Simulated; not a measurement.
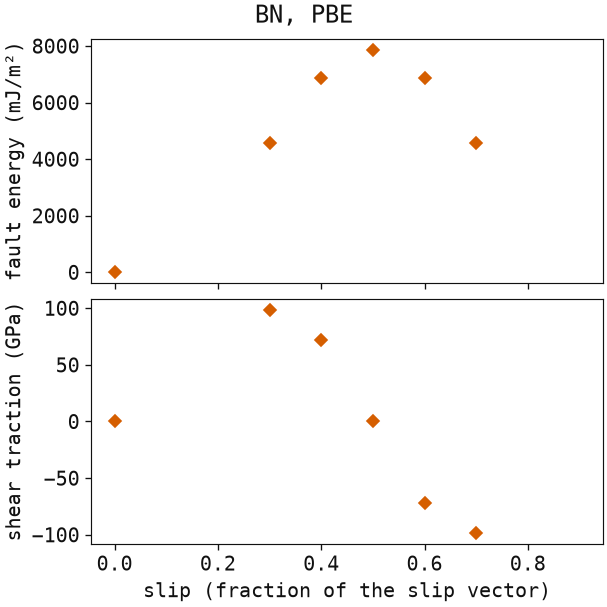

The figure shows the fault energy and shear traction against slip for BN, space group F-43m (No. 216).

The given structure:
```xyz
12
Lattice="1.8130 -1.8130 0.0000 1.8130 0.0000 -1.8130 7.2520 7.2520 7.2520" Properties=species:S:1:pos:R:3 pbc="T T T"
B     2.8703   -0.7557   -0.7557
B     6.4963    6.4963    6.4963
B     2.8703    1.0573    1.0573
B     6.4963    2.8703    2.8703
B     2.8703    2.8703    2.8703
B     6.4963    4.6833    4.6833
N     5.5898    1.9638    1.9638
N     5.5898    0.1508    0.1508
N     5.5898    3.7768    3.7768
N     9.2158    5.5898    5.5898
N     5.5898    5.5898    5.5898
N     1.9638    0.1508    0.1508
```

Calculation: rigid slide of a crystal across a plane by tilting cell vector c, one fault a cell, unrelaxed, by plane-wave density functional theory with PAW datasets, free energies less that of the undisturbed cell; scalar-relativistic. Level: PBE, no spin polarisation.

- wave cutoff: 420 eV
- k mesh: 10×10×2
- occupations: Gaussian
- smearing width: 0.05 eV
- k shift: (0, 0, 0) (mesh steps)
- start: as given
- height of the cut: 0 (fraction of cell vector c)
- slip vector: (1, 0) (multiples of cell vectors a and b)

The points at slip 0.6, 0.7, 0.8 and 0.9 follow from computed ones by symmetry.

The points at slip 0.1, 0.2, 0.8 and 0.9 are left out of the plot. What values does the calculation give there?

```tsv
slip (fraction of the slip vector)	fault energy (mJ/m²)	shear traction (GPa)
0.1	568.6	44
0.2	2203.8	82
0.8	2203.8	-82
0.9	568.6	-44
```

Keep in mind: reference crystal is not relaxed.

Cost: 6 of the runs behind this (PBE single point; inputs of 12 atoms) needed 2.8 to 11 s of wall time each (median 11 s), on 2 threads of AMD EPYC 7R43 (Zen 3) or Arm Neoverse V2. Launch command: `dft run input.yaml --threads 2 --pin off --max-ram 5120MiB --backend cpu --events-out ev --progress --plain --runs-dir out`. The hosts were shared with other jobs. The program was a development build.
